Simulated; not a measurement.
Cs₂O: several calculations on one system

Part 1: A change

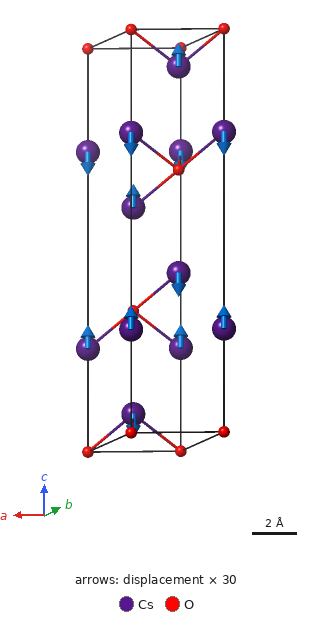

Crystalline Cs2O (set up in R-3m) in its unrelaxed database cell. The blue arrows show how the atoms are displaced (without the part that the change of the cell carries along), magnified 30 times. Besides, the cell is strained by +2.7 % along c and −6.3 % across it (volume −9.7 %). A ball-and-stick model of the conventional cell (3 times the calculation's cell), seen from a free direction. Lengths and directions refer to the drawn axes.

Computed with an electronic-structure code, DFT PBE, scalar-relativistic, plane waves, PAW. (plane-wave cutoff 420 eV; k-point mesh 9 × 9 × 9; occupations gaussian; smearing width 0.02 eV; no spin polarisation)

Question: How are the atoms displaced, and what does the calculation give?

Answer: The Cs atoms are displaced by 0.04 Å relative to the cell. No relaxation follows. The energy rises by 57.9 meV per atom. The pressure goes from 1.0 to 4.8 GPa. The largest forces, 0.63 eV/Å, act on 2 Cs atoms of the calculation's cell. The forces point straight back along the displacements (cosine −1.00). Among the bonded contacts that change: Cs–O 2.863 → 2.733 Å. The space group stays R-3m (No. 166).

Part 2: A change

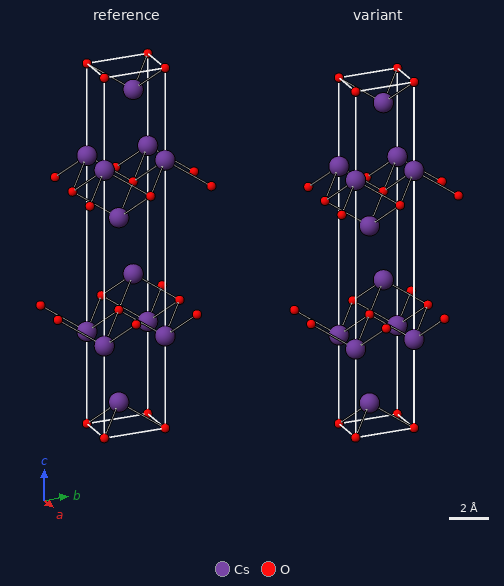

Left: a symmetric starting cell of Cs2O. Right: the same structure after one change, at the same scale. The picture is a ball-and-stick view of the conventional cell (3 times the calculation's cell), seen slightly off an axis. Lengths and directions refer to the drawn axes.

The calculation used DFT PBEsol, scalar-relativistic, plane waves, PAW. Settings: plane-wave cutoff 420 eV; k-point mesh 9 × 9 × 9; occupations gaussian; smearing width 0.02 eV; no spin polarisation.

**What distinguishes the right structure from the left one?**

All lengths are scaled by −4.0 % (volume −11.4 %), the atoms keeping their fractional coordinates. No relaxation follows. The starting cell wasn't computed here and needn't be at equilibrium, so the pressure needn't be due to the change alone.

**How do the computed properties respond?**

Some distances before and after: Cs–O 2.863 → 2.749 Å. The space group stays R-3m (No. 166). The pressure is 2.6 GPa (not all of it need come from the change, since the unchanged cell can be under pressure at this level too). The principal stresses (compression positive) are 3.2 GPa along c and 2.3 GPa across it. The largest forces, 0.38 eV/Å, act on 2 Cs atoms of the calculation's cell.

Part 3: Distortion

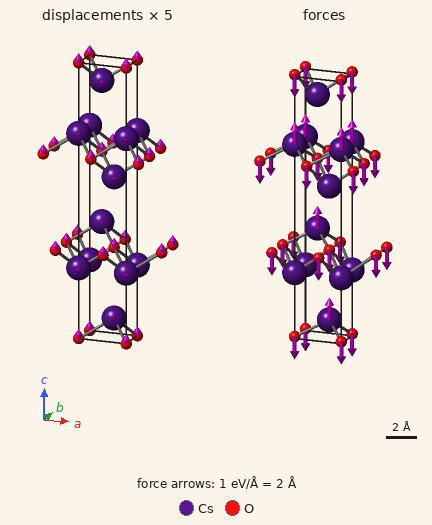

Left: a crystal of Cs₂O (set up in R-3m) in its unrelaxed database cell, with purple arrows for the displacements applied to it (without the part that the change of the cell carries along). Right: the displaced structure with the computed forces. Besides, the cell is strained by −5.0 % along c and −2.0 % across it (volume −8.8 %). The picture is a ball-and-stick view of the conventional cell (3 times the calculation's cell), seen slightly off an axis. Lengths and directions refer to the drawn axes.

Theory: DFT PBE, scalar-relativistic, plane waves, PAW. Settings: plane-wave cutoff 420 eV; k-point mesh 9 × 9 × 9; occupations gaussian; smearing width 0.02 eV; no spin polarisation.

Where do the forces point?

Answer. Atoms are displaced by up to 0.13 Å (root mean square over those that move 0.09 Å) relative to the cell: O 0.13 Å along +c. No relaxation follows. The energy rises by 66.0 meV per atom. The pressure goes from 1.0 to 3.7 GPa. The largest force is 0.79 eV/Å, on the O atom, along −c. The forces mostly point back along the displacements (cosine −0.79). Some distances before and after: Cs–O 2.863 → 2.696 to 2.897 Å. The space group (tolerance 0.01 Å) goes from R-3m (No. 166) to R3m (No. 160).

Wall-clock times with 3 atoms in the input: PBEsol single point, 6.6 s; PBE single point (3 runs), 6.2 to 30 s each. They ran on one thread of Intel Xeon Platinum 8488C (Sapphire Rapids), where recorded. Launch command of the longest: `dft run input.yaml --threads 1 --pin off --max-ram 2560MiB --backend cpu --events-out ev --progress --plain --runs-dir out`. Each time covers all that its run computed. Some hosts were shared with other jobs. The program was a development build.
